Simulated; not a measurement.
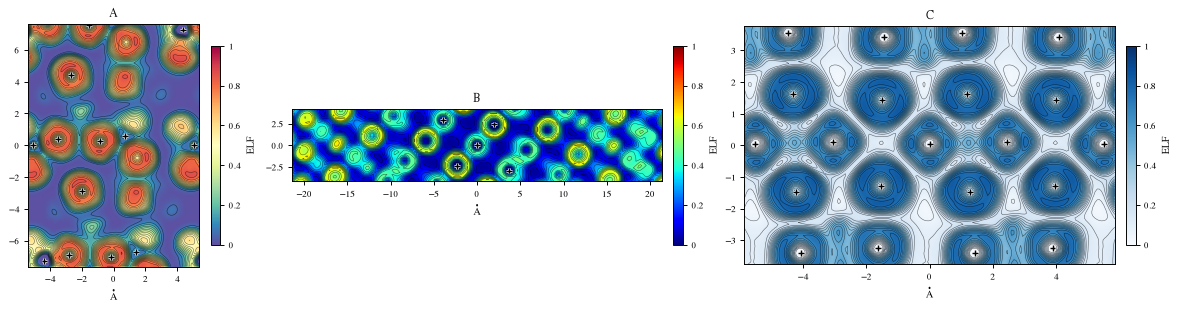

The ELF of 3 systems, each on a plane through atoms (crosses mark nuclei in the plane).

These are results of DFT, PBE, plane-wave PAW, default files, scalar-relativistic, not measurements.

System 1: Si11PO24 (cell with a defect), the (101) plane of the calculation cell. Not relaxed (largest force component 1.7 eV/Å); computed pressure about 9 GPa in this cell; the program warned that a starting moment wasn't kept; spin-polarised, but the moments vanished.

System 2: Bi4Te3, the (111) plane of the conventional cell. Space group R-3m; not relaxed (largest force 0.4 eV/Å).

```yaml
crystal:
  lattice:
    - [4.45100, 0.00000, 0.00000]
    - [-2.22550, 3.85468, 0.00000]
    - [0.00000, 0.00000, 41.88801]
  atoms:
    - { symbol: Bi, position: [0.66667, 0.33333, 0.05050] }
    - { symbol: Bi, position: [0.33333, 0.66667, 0.38383] }
    - { symbol: Bi, position: [0.00000, 0.00000, 0.71717] }
    - { symbol: Bi, position: [0.00000, 0.00000, 0.28283] }
    - { symbol: Bi, position: [0.66667, 0.33333, 0.61617] }
    - { symbol: Bi, position: [0.33333, 0.66667, 0.94950] }
    - { symbol: Bi, position: [0.00000, 0.00000, 0.14600] }
    - { symbol: Bi, position: [0.66667, 0.33333, 0.47933] }
    - { symbol: Bi, position: [0.33333, 0.66667, 0.81267] }
    - { symbol: Bi, position: [0.66667, 0.33333, 0.18733] }
    - { symbol: Bi, position: [0.33333, 0.66667, 0.52067] }
    - { symbol: Bi, position: [0.00000, 0.00000, 0.85400] }
    - { symbol: Te, position: [0.00000, 0.00000, 0.00000] }
    - { symbol: Te, position: [0.66667, 0.33333, 0.33333] }
    - { symbol: Te, position: [0.33333, 0.66667, 0.66667] }
    - { symbol: Te, position: [0.33333, 0.66667, 0.09270] }
    - { symbol: Te, position: [0.00000, 0.00000, 0.42603] }
    - { symbol: Te, position: [0.66667, 0.33333, 0.75937] }
    - { symbol: Te, position: [0.33333, 0.66667, 0.24063] }
    - { symbol: Te, position: [0.00000, 0.00000, 0.57397] }
    - { symbol: Te, position: [0.66667, 0.33333, 0.90730] }
```

System 3: WO2, the (011̄) plane of the conventional cell. Space group P2₁/c; computed pressure about 19 GPa in this cell; the program warned that a starting moment wasn't kept; spin-polarised, but the moments vanished.

```
W O
1.0
     5.50153    0.00000    0.00000
     0.00000    4.83239    0.00000
    -2.85099    0.00000    4.80582
W O
4 8
Direct
  0.23131 0.99252 0.01492
  0.76869 0.49252 0.48508
  0.76869 0.00748 0.98508
  0.23131 0.50748 0.51492
  0.12053 0.20841 0.24791
  0.87947 0.70841 0.25209
  0.87947 0.79159 0.75209
  0.12053 0.29159 0.74791
  0.38532 0.68807 0.28659
  0.61468 0.18807 0.21341
  0.61468 0.31193 0.71341
  0.38532 0.81193 0.78659
```

Q: Which map belongs to which system?

A: Panel A is system 1, Si11PO24: the plane holds P, Si and O. Si–O (1.61 Å): the ELF peaks at about 0.85 between the atoms (a shared but strongly polarised pair). Panel B is system 2, Bi4Te3: the plane holds Bi and Te. Bi–Te (3.12 Å): the ELF peaks at about 0.65 in the valence shell of Te, 1.3 Å from its nucleus, and drops to about 0.35 between the two atoms. Panel C is system 3, WO2: the plane holds W and O. W–O (1.94 Å): the ELF peaks at about 0.85 in the valence shell of O, 0.6 Å from its nucleus, and drops to about 0.20 between the two atoms.

Time and hardware: 3 timed runs behind this (inputs of 7 to 36 atoms) took 2.7 to 6.1 min of wall time each, on 1 to 4 threads of Intel Xeon 6975P-C (Granite Rapids) or Intel Xeon Platinum 8259CL (Skylake/Cascade Lake). Launch command of the longest: `dft run input.yaml --threads 4 --pin off --max-ram 8192MiB --backend cpu --events-out ev --progress --plain --runs-dir out`. The hosts were shared, so the times are rough. The program was a development build.
